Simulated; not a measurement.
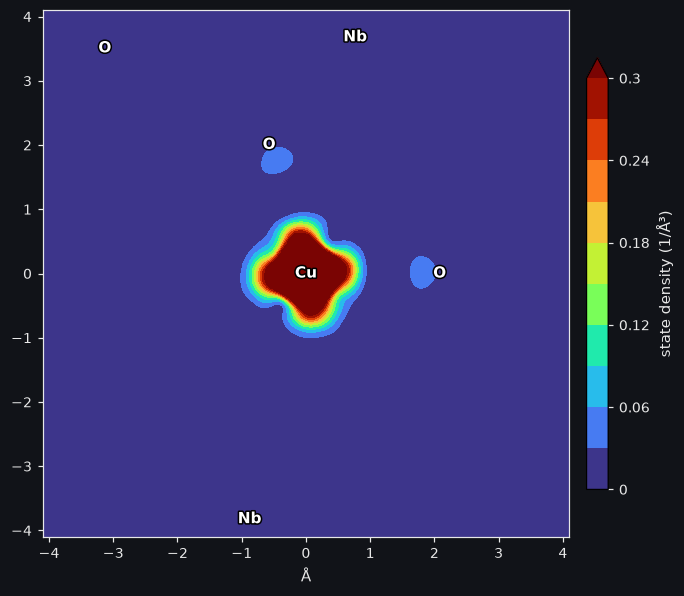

Figure. Cu on a lithium site in LiNbO3 (40-site supercell, relaxed). Density of the Kohn–Sham states between −0.79 and −0.66 eV from the Fermi level (set midway between the highest filled and lowest empty level), scaled to one electron: a map on a plane through the defect site (centre) and two of its neighbours; periodic copies of the defect may show near the edges.

Host space group R-3; k mesh 3×3×3, Gaussian smearing of 0.05 eV; spin-polarised. Periodic copies of the defect are only 7.7 Å apart, so its states may overlap. The defect started at one place with small seeded moments; other sites and spin states weren't tried.

Level of theory: DFT PBE, scalar-relativistic, plane waves, PAW.

Core electrons are frozen (PAW), so the fields are smoothed inside the atomic spheres.

Q: Is this a localised defect state, and where does it sit?

A: The summed density of these states is localised: about 90 % of it stands above the even share that like atoms far from the site hold, and about 85 % lies on the four atoms within 2.1 Å of the site, out of 40. The largest shares are on the Cu atom at the site (80 %). Shares are sums over atomic cells sized by the Bader volumes. Projected on a minimal set of atomic orbitals, a measure other than the cells, its character is Cu 3d (80 %) and O 2p (10 %). The window holds 4 spin-orbitals, filled. The perfect supercell's gap on this k mesh is 3.8 eV (semilocal functionals narrow gaps, and a coarse mesh can miss the band edges).

Time and hardware: 4 timed runs behind this (inputs of 40 atoms) took 14 s to 26 min of wall time each, on 4 threads of Arm Neoverse N1. Launch command: `dft run input.yaml --threads 4 --pin off --max-ram 10240MiB --backend cpu --events-out ev --progress --plain --runs-dir out`. The hosts were shared with other jobs. The program was a development build.
